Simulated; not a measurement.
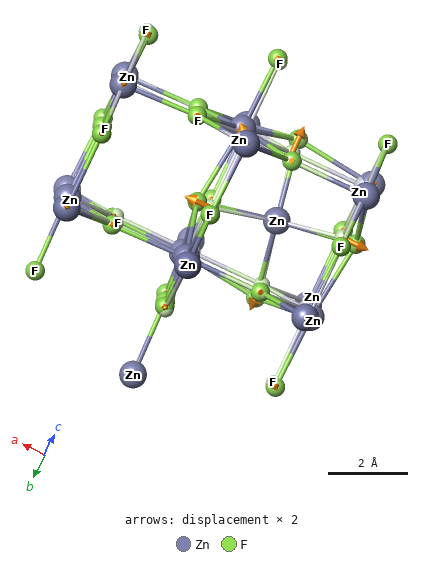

This is a relaxation of a defect cell of composition Zn$_{17}$F$_{32}$. The starting structure is drawn faded, the final one solid; orange arrows show the displacements, magnified 2 times.

The picture is a ball-and-stick view of the atoms within 5.0 Å of the atom that moves most (axes of the cell of the calculation (origin shifted)), seen from a free direction.

Case: Zn interstitial, charge +0, atoms relaxed at the host's cell.

Theory: DFT PBE, scalar-relativistic, plane waves, PAW. (plane-wave cutoff 420 eV; k-point mesh 2 × 2 × 2; occupations gaussian; smearing width 0.01 eV; mesh shifted by (0.5, 0.5, 0.5); no spin polarisation; atoms relaxed in a fixed cell; force threshold 0.025 eV/Å; at most 45 steps)

Q: Atoms of which element are displaced furthest, and by how much?

A: Fluorine: up to 0.38 Å, against 0.17 Å for zinc.

Q: What did the optimiser do to the structure, and how much energy did it gain?

A: The largest moves, 0.38 Å, are those of F atoms. By element the largest moves are F 0.38 Å, Zn 0.17 Å. The cell doesn't change. Near-neighbour distances that change, for instance: F–Zn 1.910 → 2.279 Å, F–Zn 2.070 → 2.250 Å, F–Zn 2.066 → 2.203 Å, F–Zn 2.066 → 2.012 Å. Bond angles that change, for instance: F–Zn–F 90.0° → 101.7°, F–Zn–F 180.0° → 170.6°, F–Zn–F 90.0° → 98.0°. Over 5 accepted moves (6 points after the start) the energy falls by 1.875 eV per cell of the calculation. The largest force component goes from 2.1 to 0.0089 eV/Å. The line search rejected the trial step at point 5 of the run, counted from 0. The run took 2.5 min on 4 threads of AMD EPYC 7B13 (Zen 3) (shared host), peak memory 2.4 GiB.
